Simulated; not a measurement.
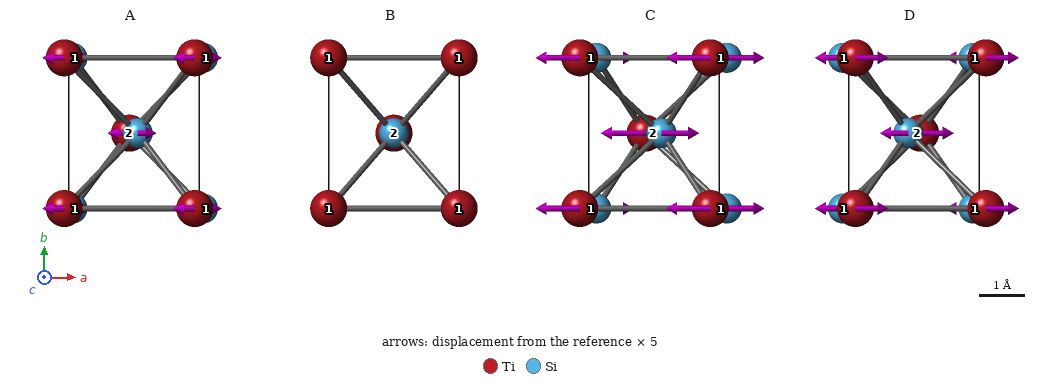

Crystalline TiSi₂ (Immm): a normal mode at the zone centre is frozen in with the cell fixed, the amplitude being the largest displacement of an atom. Style: ball-and-stick. Shown: the conventional cell (2 times the calculation's cell), repeated 1 × 1 × 1 with one cell outlined, along the c axis. Purple arrows: displacements from the reference. Lengths and directions refer to the drawn axes.

All numbers below come from DFT PBEsol, scalar-relativistic, plane waves, PAW. Set-up: plane-wave cutoff 420 eV; k-point mesh 22 × 22 × 22; occupations gaussian; smearing width 0.15 eV; no spin polarisation. Energies (free energies at the smearing named) are counted from the relaxed crystal.

**Order these geometries by energy, lowest first.**

Lowest first: B (the amplitude 0.00 Å, 0 meV/cell), A (the amplitude −0.10 Å, 111 meV/cell), D (the amplitude 0.15 Å, 250 meV/cell), C (the amplitude −0.20 Å, 446 meV/cell). Over the whole scan: the harmonic wavenumber of the mode is 260 cm⁻¹, a stable vibration. Of the computed points the lowest is at the amplitude 0.00 Å, 0 meV/cell. At the highest point the shortest interatomic distance is 2.46 Å, against 2.61 Å in the reference. The distortion takes the space group from Immm to Imm2.

Wall time of the runs, where recorded: PBEsol single point (5 runs, 3 atoms), 38 to 63 s each on 1 to 2 threads; PBEsol phonon run, 6.6 min on 2 threads. They ran on Arm Neoverse V1 or Arm Neoverse V2. This isn't a like-for-like benchmark. The hosts were shared, and the program was a development build.
